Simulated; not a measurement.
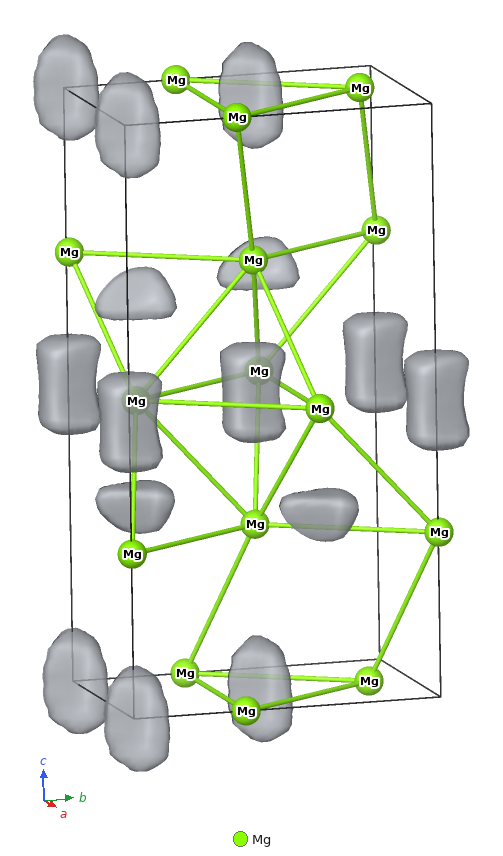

*Mg. Isosurface of the ELF at 0.65 (grey), seen slightly off an axis. Only the valence region is drawn (cores and ρ < 0.01 e/Å³ removed). Sticks mark near contacts.*

Space group C2 (the run itself found P1); a structure from a database of computed crystals, not necessarily the ambient phase; changed on purpose from its base cell (strained and moved within a subgroup); not relaxed (largest force 1.2 eV/Å); computed pressure about 6 GPa in this cell.

All numbers below come from DFT PBEsol, scalar-relativistic, plane waves, PAW.

Q: What do the ELF domains correspond to?

A: At this value the surface marks out eight pockets between the atoms, centred on no nucleus (multi-centre or interstitial), counted in one cell of 8 atoms. Any copies at cell faces, edges or corners count once. There are no localised bonds or lone pairs at this value.

Values along some short contacts:
Mg–Mg (2.74 Å): the ELF reaches about 0.55 near the midpoint. Mg–Mg (2.79 Å): the ELF reaches about 0.55 near the midpoint.

Q: Does the calculation make it a metal, or give it a gap?

A: It is metallic or semimetallic at this level of theory: no gap opens.

Cost: the PBEsol single point behind this (4 atoms in its input) took 2.1 min on one thread (processor not recorded). Command: `dft run input.yaml --threads 1 --pin off --max-ram 1331MiB --backend cpu --events-out ev --progress --plain --runs-dir out`. The program was a development build.
